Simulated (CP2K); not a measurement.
## A series of single points on PtSe2

System: PtSe2 (P-3m1, 3 atoms in the cell).
Method: Kohn-Sham DFT of a periodic cell, PBEsol, GTH-PBE with UZH-TZVP basis, no spin polarisation (CP2K 2026.2).

The 6 runs differ only in the geometry, by an even scaling of the cell at fixed fractional positions. The structure derives from an entry of the Crystallography Open Database.

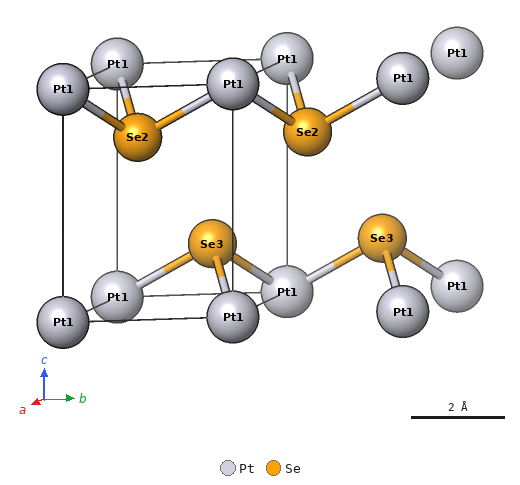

Figure 1. The structure of run 4 (ball-and-stick view of the cell of the calculation, repeated 1 × 2 × 1, seen slightly off an axis; atoms are numbered from 1 in the order of the input). An atom can appear more than once, as a periodic image.

**Input of run 4**
```
&GLOBAL
  PROJECT ptse2_eos
  RUN_TYPE ENERGY_FORCE
  PRINT_LEVEL LOW
&END GLOBAL
&FORCE_EVAL
  METHOD QS
  STRESS_TENSOR ANALYTICAL
  &DFT
    BASIS_SET_FILE_NAME BASIS_MOLOPT_UZH
    POTENTIAL_FILE_NAME POTENTIAL_UZH
    WFN_RESTART_FILE_NAME previous-RESTART.kp
    &MGRID
      CUTOFF 450
      REL_CUTOFF 60
      NGRIDS 5
    &END MGRID
    &QS
      METHOD GPW
      EPS_DEFAULT 1.0E-10
    &END QS
    &KPOINTS
      SCHEME MONKHORST-PACK 8 8 5
      GAMMA_CENTERED T
      SYMMETRY T
      SYMMETRY_BACKEND SPGLIB
    &END KPOINTS
    &SCF
      SCF_GUESS RESTART
      EPS_SCF 1.0E-6
      MAX_SCF 100
      ADDED_MOS 15
      CHOLESKY OFF
      EPS_EIGVAL 1.0E-7
      &DIAGONALIZATION ON
        ALGORITHM STANDARD
      &END DIAGONALIZATION
      &MIXING ON
        METHOD BROYDEN_MIXING
        ALPHA 0.4
        BETA 1.5
        NBUFFER 8
      &END MIXING
      &SMEAR ON
        METHOD FERMI_DIRAC
        ELECTRONIC_TEMPERATURE [K] 580.226
      &END SMEAR
    &END SCF
    &XC
      &XC_FUNCTIONAL
        &GGA_X_PBE_SOL
        &END GGA_X_PBE_SOL
        &GGA_C_PBE_SOL
        &END GGA_C_PBE_SOL
      &END XC_FUNCTIONAL
    &END XC
    &PRINT
      &KPOINTS ON
      &END KPOINTS
      &MULLIKEN ON
      &END MULLIKEN
      &MO ON
        ENERGIES T
        OCCUPATION_NUMBERS T
        &EACH
          QS_SCF 0
        &END EACH
        ADD_LAST NUMERIC
      &END MO
    &END PRINT
  &END DFT
  &SUBSYS
    &CELL
      A 3.7486629704 0.0000000000 0.0000000000
      B -1.8743314852 3.2464373626 0.0000000000
      C 0.0000000000 0.0000000000 5.0955241558
      PERIODIC XYZ
    &END CELL
    &COORD
      Pt  0.0000000000 0.0000000000 0.0000000000
      Se  1.8743314854 1.0821457874 3.8216431168
      Se  -0.0000000002 2.1642915752 1.2738810389
    &END COORD
    &KIND Pt
      BASIS_SET TZVP-MOLOPT-PBE-GTH-q18
      POTENTIAL GTH-PBE-q18
    &END KIND
    &KIND Se
      BASIS_SET TZVP-MOLOPT-PBE-GTH-q6
      POTENTIAL GTH-PBE-q6
    &END KIND
    &PRINT
      &ATOMIC_COORDINATES ON
      &END ATOMIC_COORDINATES
      &CELL ON
      &END CELL
    &END PRINT
  &END SUBSYS
  &PRINT
    &FORCES ON
    &END FORCES
    &STRESS_TENSOR ON
    &END STRESS_TENSOR
  &END PRINT
&END FORCE_EVAL
```

Command:
```bash
OMP_NUM_THREADS=1 cp2k.psmp -i ptse2_eos.inp -o ptse2_eos.out
```

Lattice vectors (Å) and fractional positions of run 4:
```
   3.748663    0.000000    0.000000
  -1.874331    3.246437    0.000000
   0.000000    0.000000    5.095524
Pt  0.000000  0.000000  0.000000
Se  0.666667  0.333333  0.750000
Se  0.333333  0.666667  0.250000
```

Run 5 differs from it as follows:
```diff
-      A 3.7486629704 0.0000000000 0.0000000000
-      B -1.8743314852 3.2464373626 0.0000000000
-      C 0.0000000000 0.0000000000 5.0955241558
+      A 3.7730056198 0.0000000000 0.0000000000
+      B -1.8865028099 3.2675187154 0.0000000000
+      C 0.0000000000 0.0000000000 5.1286129021
-      Se  1.8743314854 1.0821457874 3.8216431168
-      Se  -0.0000000002 2.1642915752 1.2738810389
+      Se  1.8865028101 1.0891729050 3.8464596766
+      Se  -0.0000000002 2.1783458104 1.2821532255
```

**Results, with one run withheld**

```tsv
run	volume per atom (Å³)	free energy per atom, from the lowest run given (meV)	pressure (GPa)
1	19.049	79.87	15.00
2	19.455	46.93	11.11
3	19.860	23.28	7.64
4	20.671	0.00	1.78
5	21.076	?	?
6	21.481	3.25	−2.89
```

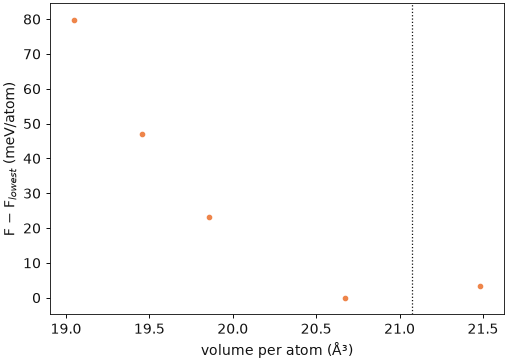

Figure 2. Free energy per atom of the runs given; the dotted line marks run 5.

Fit the runs given and predict run 5.

A cubic polynomial in V^(−2/3) (the Birch–Murnaghan form), fitted to the 5 runs given, misses them by at most 0.02 meV per atom. With x = V^(−2/3) − 0.13540 Å⁻², it reads F = 14.326 + 8312.2 x + 1.0974e+06 x² + 3.0977e+06 x³ (meV per atom). At run 5 it gives −1.33 meV per atom, and the run itself gives −1.33. The slope of the fit gives a pressure −dF/dV of −0.69 GPa there, and the run prints −0.69 GPa. The fit has its minimum at 20.959 Å³ per atom, where V d²F/dV² gives 125 GPa. Cell shape and fractional positions are held, so this is the stiffness under even scaling; the relaxed bulk modulus wasn't computed and can be far lower in a crystal of layers, chains or molecules like this one.

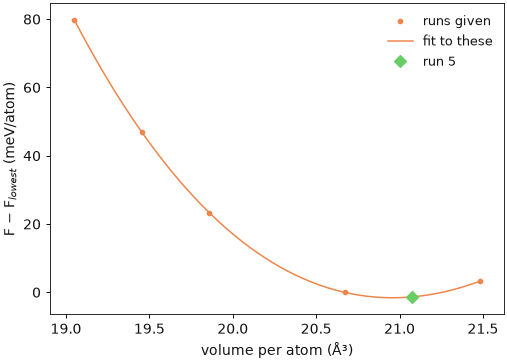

Figure 3. The fit and the withheld run.

**Some lines of the output (run 5)**
```
[...]
 CELL| Volume [angstrom^3]:                                            63.227419
 CELL_REF| Volume [angstrom^3]:                                        63.227419
                        Smear method:                                FERMI_DIRAC
  Step     Update method      Time    Convergence         Total energy    Change
  Fermi energy:                                                 0.28564920033701
  Total energy:                                              -138.94658809345674
  Total energy (extrapolated to T->0):                       -138.94647843350324
 MO| E(Fermi):            0.285649 a.u.          7.772910 eV
 MO| Band gap:            0.133037 a.u.          3.620129 eV
 MO| Band gap:            0.102340 a.u.          2.784806 eV
 MO| Band gap:            0.107616 a.u.          2.928392 eV
 MO| Band gap:            0.156132 a.u.          4.248579 eV
 MO| Band gap:            0.114571 a.u.          3.117631 eV
```

Notes: Spin–orbit coupling is left out, which matters for Pt.

Timing: 6 timed runs behind this (PBEsol single point; inputs of 3 atoms) took 25 to 27 s of wall time each (median 26 s), on one thread of Arm Neoverse V2. The hosts were shared with other jobs, which can slow a run.
